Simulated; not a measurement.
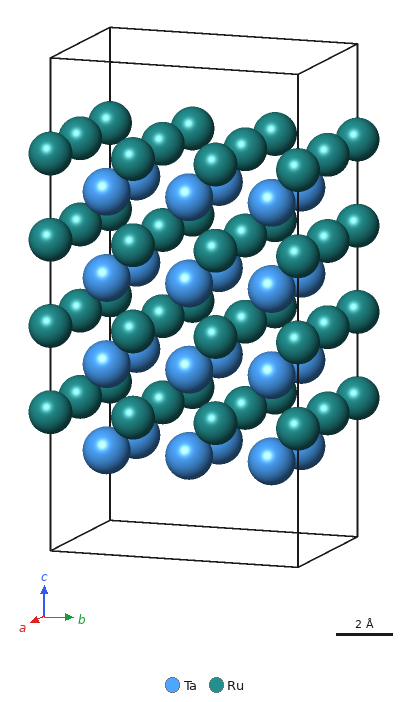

*The structure (spheres-only view of the 2 × 3 repeat of the cell, with the vacuum cut short, seen slightly off an axis).*

**Run report: TaRu, single-point calculation (part 1 of 2)**

System: TaRu (slab, 8 atoms in the cell).
Method: DFT r2SCAN, scalar-relativistic, plane waves, PAW, no spin polarisation.

The structure derives from an entry of the Crystallography Open Database. It belongs to a series of runs on one base structure; here: (1 0 0) slab cut from the bulk. Figures and captions count atoms from 1; the log counts them from 0 in places.

### Log
```
Engine: dft, x86_64-unknown-linux-gnu
Pseudopotentials: kind: paw
Pseudopotential: Ta, paw, valence charge 13, recommended cutoff 500 eV (meta_gga), Ta.paw
Pseudopotential: Ru, paw, valence charge 16, recommended cutoff 500 eV (meta_gga), Ru.paw
Functional definition: r2SCAN
  parameter k0 = 0.174
  parameter k1 = 0.065
  parameter a1 = 4.9479
  exchange = r2scan_x(k0 = k0, k1 = k1, a1 = a1)
  correlation = r2scan_c
Crystal: 8 atoms, lattice volume = 259.200 Å³
Basis set: ecut = 500 eV, 6547 PW (Γ), exchange–correlation on 96×96×768 points (64 copies of the dense FFT grid, shifted against one another)
Bands: 70, of which v1, the nominal top of the filled ones, is band 58 counted from 1 (57 counted from 0)
Symmetry: 8 space group operations
Space group: P4mm (ITA 99), of the structure as read, at distance tolerance 6.4e-5 Å
k-points: 21 of 121
Non-local potential: Ta, projectors of the file, l = 0: 3, l = 1: 2, l = 2: 2, l = 3: 1
Non-local potential: Ru, projectors of the file, l = 0: 3, l = 1: 2, l = 2: 2, l = 3: 1
PAW form: soft (Blöchl's): semilocal exchange-correlation on the pseudo side does not see the compensation charge
PAW frozen core: Ta, regenerated for the run's functional (the file was generated under x = pbe(κ = 0.804, μ = 0.2195149727645171), c = pbe(β = 0.06672455060314922))
PAW frozen core: Ru, regenerated for the run's functional (the file was generated under x = pbe(κ = 0.804, μ = 0.2195149727645171), c = pbe(β = 0.06672455060314922))
PAW one-centre angular grid: Ta, 590 points (default); XC on 160 Gauss nodes
PAW one-centre angular grid: Ru, 590 points (default); XC on 160 Gauss nodes
Initial density: superposition of atomic densities (neutral atoms: chi_scale 0, normalization atom), corrected by the library's trained network
Initial wavefunctions: pseudopotential atomic-orbital guess
Functional: x = r2scan, c = r2scan; τ floored in thin density (d = 2e-4 eV/Å³)
SCF iter   1: F=—  HF=-63338.839480 eV  |F-HF|=—  |Δ(HF+E_count)|=         —  Δρ=2.25e-2  dr2=2.04e1  dr2_τ=2.26e-1  ethr=1.77e-3  p=0.043 e·Å  D=3.01e-2 V/Å  ΔV_dip=-0.78 eV  dr2_dipole=6.98e-1  V_vac-E_F(+/−)=3.79/4.58 eV  ⟨swp⟩=8.1  Hψ=6589  notcnv=0
efield: sawtooth ramp at fractional position 0.9800 (placed from the atoms, in the widest stretch of the axis that holds none; the zero of the levels goes with the place), width 0.0400; the density the first Hamiltonian is built on has a dipole p = 0.043 e·Å; the dipole correction subtracts the counter field D = 3.01e-2 V/Å, which shifts the + side's vacuum level by -0.78 eV against the − side's; the planar-averaged density in the ramp window peaks in size at 7.4e-5 e/Å³
preconditioner: auto → LDOS  [metal: Δε(μ)=0.007 eV  Ē_g=4.513 eV  σ=0.100 eV  W_gap=0.04  n_scr=62 (ndim 8)  ℏωp=16.6 eV  f_vac=0.445  D(μ)=9.77/eV (n_scr^D=80)  β→1.0]
SCF iter   2: F=—  HF=-63338.670820 eV  |F-HF|=—  |Δ(HF+E_count)|=   1.69e-1  Δρ=1.78e-2  dr2=7.33e0  dr2_τ=2.90e-1  ethr=1.77e-3  p=0.040 e·Å  D=2.78e-2 V/Å  ΔV_dip=-0.72 eV  dr2_dipole=1.27e-1  V_vac-E_F(+/−)=4.07/4.79 eV  ⟨swp⟩=2.9  Hψ=2134  notcnv=0  defer=39
SCF iter   3: F=—  HF=-63338.576825 eV  |F-HF|=—  |Δ(HF+E_count)|=   9.40e-2  Δρ=3.24e-3  dr2=2.80e-1  dr2_τ=1.01e-2  ethr=1.77e-3  p=0.036 e·Å  D=2.51e-2 V/Å  ΔV_dip=-0.65 eV  dr2_dipole=7.80e-5  V_vac-E_F(+/−)=3.98/4.64 eV  ⟨swp⟩=2.0  Hψ=1653  notcnv=0  defer=39
SCF iter   4: F=—  HF=-63338.583392 eV  |F-HF|=—  |Δ(HF+E_count)|=   6.57e-3  Δρ=1.76e-3  dr2=1.88e-2  dr2_τ=7.14e-4  ethr=2.41e-4  p=0.034 e·Å  D=2.40e-2 V/Å  ΔV_dip=-0.62 eV  dr2_dipole=7.92e-4  V_vac-E_F(+/−)=4.07/4.70 eV  ⟨swp⟩=1.4  Hψ=1751  notcnv=0  defer=35
SCF iter   5: F=—  HF=-63338.582929 eV  |F-HF|=—  |Δ(HF+E_count)|=   4.64e-4  Δρ=8.10e-4  dr2=5.52e-3  dr2_τ=1.55e-4  ethr=1.62e-5  p=0.033 e·Å  D=2.29e-2 V/Å  ΔV_dip=-0.60 eV  dr2_dipole=1.97e-4  V_vac-E_F(+/−)=4.09/4.69 eV  ⟨swp⟩=2.0  Hψ=1906  notcnv=0  defer=35
SCF iter   6: F=—  HF=-63338.583168 eV  |F-HF|=—  |Δ(HF+E_count)|=   2.39e-4  Δρ=3.12e-4  dr2=6.78e-4  dr2_τ=4.74e-5  ethr=4.76e-6  p=0.031 e·Å  D=2.20e-2 V/Å  ΔV_dip=-0.57 eV  dr2_dipole=1.40e-4  V_vac-E_F(+/−)=4.11/4.68 eV  ⟨swp⟩=1.9  Hψ=1698  notcnv=0  defer=35
SCF iter   7: F=—  HF=-63338.583183 eV  |F-HF|=—  |Δ(HF+E_count)|=   1.50e-5  Δρ=9.36e-5  dr2=5.92e-5  dr2_τ=4.86e-6  ethr=5.85e-7  p=0.031 e·Å  D=2.17e-2 V/Å  ΔV_dip=-0.56 eV  dr2_dipole=9.39e-6  V_vac-E_F(+/−)=4.11/4.68 eV  ⟨swp⟩=2.1  Hψ=1805  notcnv=0  defer=35
SCF iter   8: F=—  HF=-63338.583595 eV  |F-HF|=—  |Δ(HF+E_count)|=   4.12e-4  Δρ=3.38e-5  dr2=1.31e-5  dr2_τ=5.00e-7  ethr=5.10e-8  p=0.031 e·Å  D=2.15e-2 V/Å  ΔV_dip=-0.56 eV  dr2_dipole=2.40e-6  V_vac-E_F(+/−)=4.12/4.68 eV  ⟨swp⟩=2.4  Hψ=1867  notcnv=0  defer=35
SCF iter   9: F=—  HF=-63338.583598 eV  |F-HF|=—  |Δ(HF+E_count)|=   2.95e-6  Δρ=2.13e-5  dr2=7.80e-6  dr2_τ=9.02e-8  ethr=1.13e-8  p=0.031 e·Å  D=2.14e-2 V/Å  ΔV_dip=-0.56 eV  dr2_dipole=4.54e-6  V_vac-E_F(+/−)=4.12/4.68 eV  ⟨swp⟩=2.0  Hψ=1837  notcnv=0  defer=35
SCF iter  10: F=—  HF=-63338.583598 eV  |F-HF|=—  |Δ(HF+E_count)|=   3.71e-7  Δρ=9.70e-6  dr2=1.55e-6  dr2_τ=2.33e-8  ethr=6.73e-9  p=0.031 e·Å  D=2.13e-2 V/Å  ΔV_dip=-0.55 eV  dr2_dipole=5.31e-7  V_vac-E_F(+/−)=4.12/4.68 eV  ⟨swp⟩=1.6  Hψ=1476  notcnv=0  defer=35
SCF iter  11: F=-63338.583598 eV  HF=-63338.583598 eV  |F-HF|=5.65e-8  |Δ(HF+E_count)|=   2.17e-8  Δρ=2.00e-6  dr2=5.41e-8  dr2_τ=1.74e-9  ethr=8.62e-11  p=0.030 e·Å  D=2.13e-2 V/Å  ΔV_dip=-0.55 eV  dr2_dipole=2.25e-8  V_vac-E_F(+/−)=4.12/4.68 eV  ⟨swp⟩=20.3  Hψ=13766  notcnv=0
SCF 1 converged in 11 iterations: F = -63338.583598 eV  dr2 = 5.41e-8
  greatest PAW one-centre occupation: 0.998 electrons in one spin orbital (limit 2), on the Ta atom at site 0 (counted from 0), in its partial waves of l = 0
```

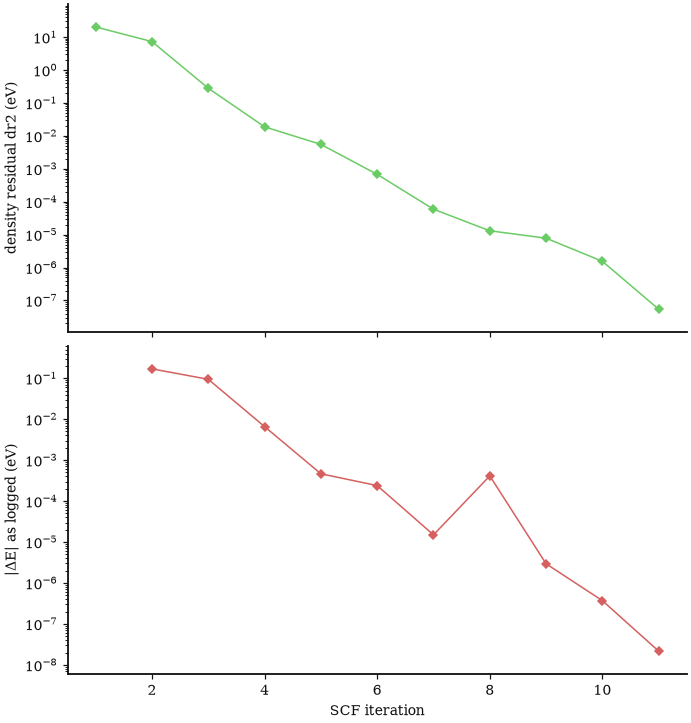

*Convergence of the self-consistent field: density residual dr2 and size of the energy change against the SCF iteration.*

The residual falls at every step.

```
WARN: The output density's exchange-correlation potential varies sharply where the density is thin. Do not read a vacuum level from v_tot or v_xc, or from such a field of the output density. On a cell that repeats whose density bears no net charge and no dipole along the vacuum's axis use v_es (v_loc + v_h of the components); under efield.dipole_correction with no amplitude use v_es + v_field, which holds any external_charges[].barrier, or the levels of the report's work_function block, which leave it out; under a non-zero efield.amplitude the vacuum is tilted and has no level; on a cell that repeats and bears such a dipole with no correction it is tilted too, and efield.dipole_correction with no amplitude gives each side of its ramp a level where efield: is served; in a cell that repeats whose density bears a net charge (total_charge, or a fill off its count) it is curved and has none; of a slab under crystal.periodic whose density bears no net charge use v_es, which has a level on each side, short of where the two are joined; of another it falls or rises all the way out and has none; of a slab beside external_charges read slab_vacuum_level instead, which it has where they leave it neutral. The grid or the basis barely resolves most such structure, and the values can differ between equally converged runs; as a rule a tighter scf.convergence.dr2_threshold does not remove it. Where the density itself ripples (under the LDA too) a higher basis.ecutwfc lessens it. The files hold the spikes' plane waves up to the density's cutoff. Files: v_tot_of_output_density and the like, and their columns of v_z.tsv (output.write_potential); v_xc_of_output_density and the like, and their columns of v_comp_z.tsv (output.write_potential_components). Measured: with its Gaussian average of σ = 0.25 Å subtracted twice, the exchange-correlation potential is over 0.1 eV at 4585 of the grid points where the equally averaged density (valence and model cores) is under 1e-3 e/Å³, and 1.58 eV at the most among them, at an averaged density of 1.2e-7 e/Å³. The input density's (outcome.potential() and, of a run that writes arrays, v_tot and v_xc) is over 0.1 eV, so measured, at 581 points of its own thin density, 0.580 eV at the most. See output.write_potential in the manual, Limitations
SCF converged after 11 iterations
Free energy (F): -63338.583598 eV
Harris-Foulkes:  -63338.583598 eV  (|F-HF|=5.65e-8)
Internal energy: -63338.523098 eV  (E = F + TS)
E sigma→0 (E₀):  -63338.553348 eV
Entropy (-TS):   -0.060500 eV (-7.562 meV/atom)
Fermi energy:    8.347473 eV
Dipole field:    D = 0.021453 V/Å  (p = 0.030730 e·Å, saw-weighted, corrected)
Work function:   Φ+ = 4.1193 eV   Φ− = 4.6779 eV
Levels:          The Fermi level and band energies are counted from a zero that moves with the ramp; work functions are not
--- Per-component energies (eV) ---
  E_band       = -2317.852635
  E_kinetic    = 3515.895539
  E_local      = -149513.662622  (includes V_loc(G=0)·N_el)
  E_nonlocal   = 1432.224963
  E_hartree    = 72736.066855
  E_xc         = -1548.703309
  E_vxc        = -1947.808416  (∫ρ·V_xc dr)
  E_paw        = -47607.990650  (= ΣΔE_a)
  E_vpaw       = -1396.579134  (= ΣTr[D̂ρ^β])
  E_aug_tail   = 0.000589  (compensation charges beyond the density's cutoff)
  E_vtau       = 120.130525  (kinetic-family band-sum trace: ∫τ·v_τ [+ j·A + Jᵃ·Aᵃ] dr)
  E_efield     = 0.000330  (sawtooth field / dipole correction)
  E_vefield    = -0.202386  (∫n·V_field dr)
  E_ewald      = 57651.914149
  E_core_change = -4.268943  (= ΣΔE_core)
  E_smearing   = -0.060500  (= −TS)
  E_closure    = 0.000000  (closes the sum)
  Σ components = -63338.583598   (vs F -63338.583598, Δ=0.00e0)
--- Forces (eV/Å), atoms counted from 1 ---
  atom   1  Ta     0.00000000     0.00000000     0.37722149
  atom   2  Ru     0.00000000     0.00000000    -0.00191537
  atom   3  Ta     0.00000000     0.00000000    -0.38391408
  atom   4  Ru    -0.00000000     0.00000000    -0.33086515
  atom   5  Ta    -0.00000000     0.00000000     0.17959029
  atom   6  Ru    -0.00000000     0.00000000     0.07069102
  atom   7  Ta    -0.00000000     0.00000000     3.06338010
  atom   8  Ru    -0.00000000     0.00000000    -2.97422818
  max |Σ_I F_I| component: 3.99e-5 eV/Å
--- Stress (GPa, compression-positive) ---
       -5.413790       0.000000       0.000000
        0.000000      -5.413790       0.000000
        0.000000       0.000000      -3.051718
  P = ⅓ Tr σ = -4.6264 GPa (-46.264 kbar)
--- Band table (eV; the first three rows and the last of 21) ---
```

Run time: the r2SCAN single point behind this (8 atoms in its input) needed 52 s (wall time) on 2 threads of Intel Xeon Platinum 8488C (Sapphire Rapids), with a peak memory of 1.1 GiB. Launch command: `dft run input.yaml --threads 2 --pin off --max-ram 5120MiB --backend cpu --events-out ev --progress --plain --runs-dir out`. The host was shared, and the program was a development build.
